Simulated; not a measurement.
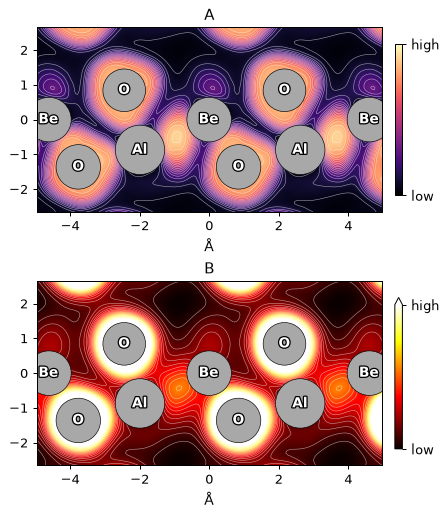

Be$_{8}$AlO$_{8}$ (cell with a defect): 2 fields on the (001) plane of the calculation cell, with unlabelled colour scales. Grey discs cover the atomic cores.

The SCF solution may not be the lowest one; PAW files of the earlier set (soft_1); the program warned that a starting moment wasn't kept; spin-polarised, but the moments vanished.

These are results of DFT PBE-D3(BJ), scalar-relativistic, plane waves, PAW, not measurements.

Input file:

```
crystal:
  lattice:
    - [4.608645, 0.0, 0.0]
    - [0.0, 4.608645, 0.0]
    - [0.0, 0.0, 5.370458]
  atoms:
    - { symbol: Be, position: [0.32642, 0.67358, 0.0] }
    - { symbol: Be, position: [0.82642, 0.82642, 0.25] }
    - { symbol: Be, position: [0.17358, 0.17358, 0.25] }
    - { symbol: Be, position: [0.67358, 0.32642, 0.0] }
    - { symbol: O, position: [0.3113555, 0.3113555, 0.0] }
    - { symbol: O, position: [0.1886445, 0.8113555, 0.25] }
    - { symbol: O, position: [0.8113555, 0.1886445, 0.25] }
    - { symbol: O, position: [0.6886445, 0.6886445, 0.0] }
    - { symbol: Be, position: [0.32642, 0.67358, 0.5] }
    - { symbol: Be, position: [0.82642, 0.82642, 0.75] }
    - { symbol: Be, position: [0.17358, 0.17358, 0.75] }
    - { symbol: Be, position: [0.67358, 0.32642, 0.5] }
    - { symbol: O, position: [0.3113555, 0.3113555, 0.5] }
    - { symbol: O, position: [0.1886445, 0.8113555, 0.75] }
    - { symbol: O, position: [0.8113555, 0.1886445, 0.75] }
    - { symbol: O, position: [0.6886445, 0.6886445, 0.5] }
    - { symbol: Al, position: [0.9908045, 0.4956501, 0.6178835], spin: 1.0 }
magnetization:
  spin_polarized: true
basis:
  ecutwfc: 420.0
kpoints:
  mp_grid: { grid: [2, 2, 2] }
hamiltonian:
  xc: pbe
  dispersion: d3bj
  pseudopotentials: { kind: paw, paw: { folder: soft_1 } }
scf:
  occupations: { method: gaussian, width: 0.02 }
  lower_state_search: "off"
relax:
  f_tol: 0.03
  max_steps: 60
  adjacent_minimum: "off"
output:
  write_density: true
  write_potential: true
  elf: true
  volumetric_format: npy
```

Run with:

```sh
dft run input.yaml --threads 1 --pin off --max-ram 3072MiB --backend cpu --events-out ev --progress --plain --runs-dir out
```

The fields are those of the run's last geometry, not of the input's.

Which field does each panel show? The fields are: electron localisation function and valence pseudo-density.

Answer. Panel A: electron localisation function. Panel B: valence pseudo-density. From the grid: Al–O (1.78 Å): the density is about 0.73 e/Å³ at the midpoint; the ELF peaks at about 0.85 in the valence shell of O, 0.6 Å from its nucleus, and is about 0.75 at the midpoint. Be–O (1.60 Å): the density is about 0.99 e/Å³ at the midpoint; the ELF peaks at about 0.85 in the valence shell of O, 0.6 Å from its nucleus, and is about 0.80 at the midpoint.

The PBE-D3(BJ) relaxation behind this (17 atoms in its input) took 4.8 min of wall time on one thread of Arm Neoverse V1, with a peak memory of 0.52 GiB. The host was shared, so the time is rough. The program was a development build.
